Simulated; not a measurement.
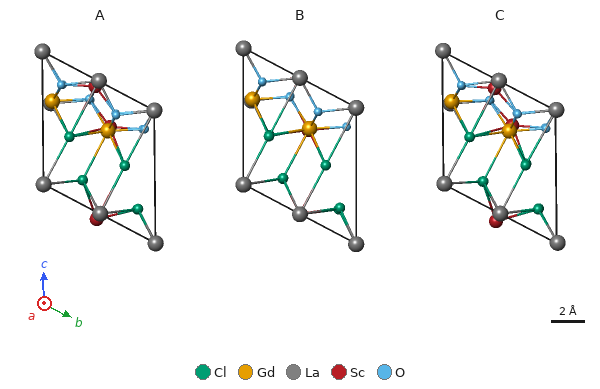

3 geometries from one relaxation of solid La$_{2}$GdScCl$_{4}$O$_{4}$ (set up in P1), in shuffled order. Style: ball-and-stick. Shown: the cell of the calculation, reduced to other axes (origin shifted), along the a axis. Lengths and directions refer to the drawn axes.

The calculation used an electronic-structure code, DFT PBE, scalar-relativistic, plane waves, PAW. Set-up: plane-wave cutoff 420 eV; k-point mesh 2 × 2 × 2; occupations gaussian; smearing width 0.02 eV; collinear spin; cell and atoms relaxed; force threshold 0.03 eV/Å; at most 45 steps.

Question: Put them in the order of the run, from the start to the converged end.

Answer: B, A, C. They are steps 0, 2, 8, at +143 meV per atom, +7.5 meV per atom relative to the last. The atom that moves furthest relative to the cell is a Sc atom (0.53 Å along [0 −1 −2]). Largest moves by element: Sc 0.53 Å, Cl 0.18 Å, O 0.15 Å, La 0.09 Å, Gd 0.04 Å. The drawn cell changes as follows: a 7.876 → 7.902 Å (+0.3 %), b 7.882 → 7.900 Å (+0.2 %), c 8.435 → 8.226 Å (−2.5 %), α 117.9° → 118.1°, γ 90.0° → 89.8°; the volume changes by −2.2 %. Some distances before and after: Cl–Sc 4.024 → 3.400 Å, Sc–Sc 3.832 → 3.222 Å, Cl–Sc 3.418 → 4.015 Å, Cl–Sc 3.999 → 3.457 Å. Among the angles between lasting bonds that change: O–Sc–O 112.8° → 135.5°, O–Sc–O 115.8° → 135.3°, La–O–Sc 111.4° → 127.0°. The energy falls by 143 meV per atom in 7 accepted moves (8 points after the start). The largest force component goes from 3.8 to 0.028 eV/Å. Pressure: −3.71 GPa at the start and −0.05 GPa at the end. At 1 point the geometry stayed and the basis and grid were re-selected for the new cell (energy shift of 0.4 meV per atom at most each time). Cost: 2.4 min on 8 threads of Arm Neoverse V2, on a shared host, peak memory 2.9 GiB.
